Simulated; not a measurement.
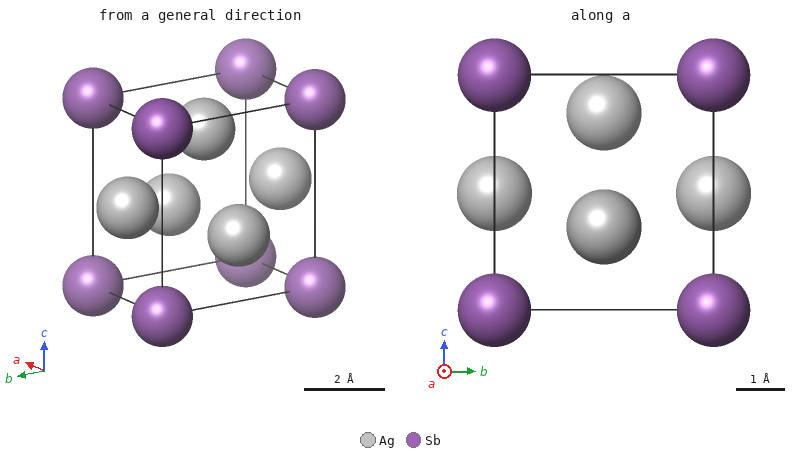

View from a general direction and along the a axis, drawn as a spheres-only model. The wireframe shows the conventional unit cell.

Unit-cell dimensions: a = 3.162 Å, b = 4.575 Å, c = 4.909 Å, α = 90.00°, β = 90.00°, γ = 90.00°.

> Find the formula by counting the atoms in the cell.

Ag3Sb. The cell holds 3 Ag, 1 Sb, counting shared atoms by their share.

> Determine the space group.

Pmm2 (No. 25), with Ag on 1c, Ag on 1b, Ag on 1d and Sb on 1a.

The structure comes from a structure as deposited in the Crystallography Open Database. The cell was then strained or its atoms displaced on purpose. The atoms were relaxed in a fixed cell with DFT PBEsol, scalar-relativistic, plane waves, PAW.

At this level of theory the run's own cell isn't at rest (compressed, at 7 GPa), so its distances can differ from those at equilibrium, the more so the softer the solid.

Time and hardware: the PBEsol relaxation behind this (4 atoms in its input) took 2.9 min on one thread of Intel Xeon 6975P-C (Granite Rapids), with a peak memory of 1.1 GiB. The host was shared, so the time is rough. The program was a development build.
